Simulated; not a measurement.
**Ti₃Al: density, localisation and related maps**

Input

```
crystal:
  lattice:
    - [0.0, 3.2231225717, 3.2231225717]
    - [3.2231225717, 0.0, 3.2231225717]
    - [3.2231225717, 3.2231225717, 0.0]
  atoms:
    - { symbol: Ti, position: [0.75, 0.75, 0.75], spin: 0.22 }
    - { symbol: Ti, position: [0.25, 0.25, 0.25], spin: 0.22 }
    - { symbol: Ti, position: [0.0, 0.0, 0.0], spin: 0.96 }
    - { symbol: Al, position: [0.5, 0.5, 0.5] }
basis:
  ecutwfc: 420
kpoints:
  mp_grid: { grid: [12, 12, 12] }
hamiltonian:
  xc: pbesol
scf:
  occupations: { method: gaussian, width: 0.1 }
output:
  forces: true
  stress: true
  eigenvalues: true
  populations: true
  write_density: true
  write_potential: true
  elf: true
  volumetric_format: npy
magnetization:
  spin_polarized: true
```

Run with:

```sh
dft run input.yaml --threads 1 --pin off --max-ram 2560MiB --backend cpu --events-out ev --progress --plain --runs-dir out
```

Below, planes, directions and counts refer to the conventional cell (a = 6.45 Å, b = 6.45 Å, c = 6.45 Å, α = 90.00°, β = 90.00°, γ = 90.00°).

Space group Fm-3m; a structure from a database of computed crystals, not necessarily the ambient phase; changed on purpose from its base cell (volume × 1.03); computed pressure about −3 GPa in this cell; spin-polarised.

Computed with DFT PBEsol, scalar-relativistic, plane waves, PAW.

Core electrons are frozen (PAW), and the valence fields are smoothed inside the atomic spheres.

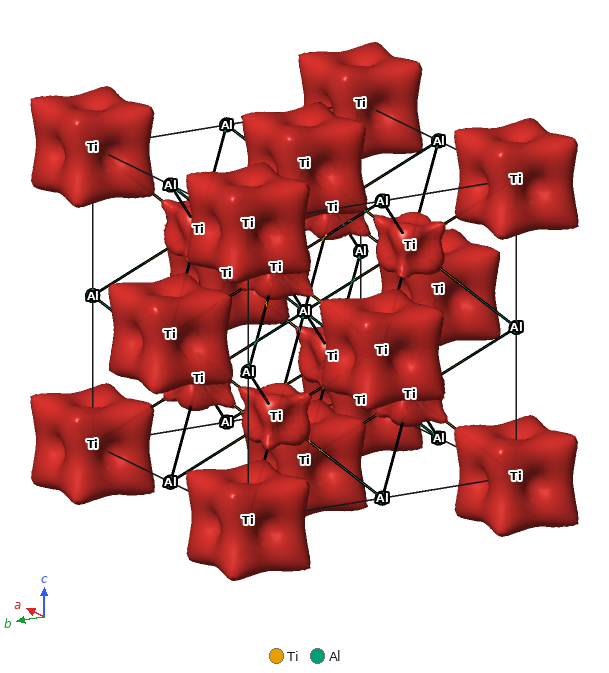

Figure 1. Isosurface of the spin density (up minus down) at +0.05 e/Å³ (red), seen at an oblique angle. Sticks mark near contacts.

> Describe the spin distribution.

The largest spin moments sit on Ti: +0.9 μB (×4) in one cell of 16 atoms: parallel main moments, as the calculation's own cell holds one site of this kind. The cell of the calculation (4 atoms) carries 1.8 μB of net spin moment.

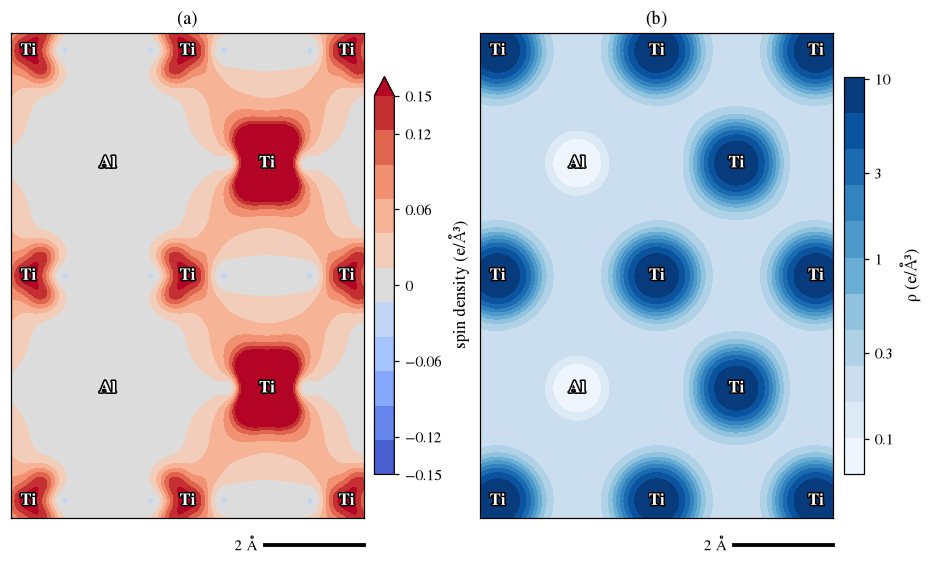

Figure 2. (a) spin density; (b) valence electron density on the (110) plane of the conventional cell.

> Interpret the plot.

Atoms in the plane: Ti and Al.
Ti–Ti (2.79 Å): the density is about 0.2 e/Å³ at the midpoint.
Ti–Al (2.79 Å): the density is about 0.2 e/Å³ at the midpoint.
Between the atoms the lowest density in this plane is 0.18 e/Å³.

> Metal or insulator at this level of theory?

It is gapless in this calculation (a metal or semimetal).

Timing: the PBEsol single point behind this (4 atoms in its input) took 57 s (wall time) on one thread of Intel Xeon at 2.5 GHz (Skylake/Cascade Lake), with a peak memory of 0.54 GiB. The host was shared, and the program was a development build.
